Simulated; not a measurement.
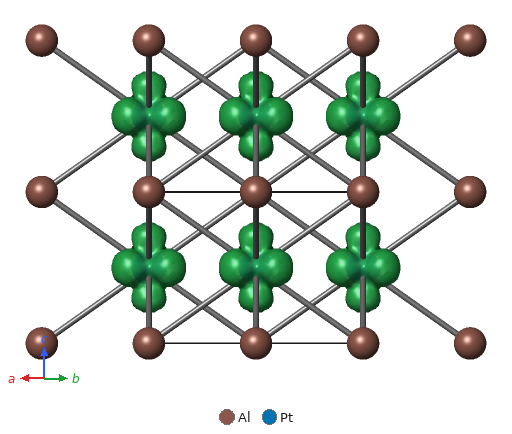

*AlPt. Density of the Kohn–Sham states from −1.2 to 0.0 eV about the Fermi level (the filled states just under the Fermi level), scaled to one electron a cell: green surface at 0.15 1/Å³, in the conventional cell, repeated, seen along [110].*

Space group Pm-3m. Spin-orbit coupling, left out here, splits and shifts the levels of such heavy elements, by tenths of an eV up to several eV. The cell comes from a database of computed structures, not from a measurement.

The calculation used DFT PBE, scalar-relativistic, plane waves, PAW.

Core electrons are frozen (PAW), so the fields are smoothed inside the atomic spheres.

Question: What is the character of these states?

Answer: Löwdin projections on the PAW files' atomic orbitals give Pt 5d (60 %) and Al 3p (25 %).
- In space (atomic cells sized by Bader volumes) the density divides as Pt about 95 % and Al little. The two measures disagree here: the projection uses a minimal set of atomic orbitals, while the spatial cells share out diffuse density by volume.
- It nearly vanishes midway along the shortest Pt–Pt contact.

Timing: of two timed runs behind this (inputs of 2 atoms), the shorter took 1.3 s of wall time and the longer 7.1 s, on 2 threads of Arm Neoverse V1. Launch command: `dft run input.yaml --threads 2 --pin off --max-ram 5120MiB --backend cpu --events-out ev --progress --plain --runs-dir out`. The hosts were shared with other jobs. The program was a development build.
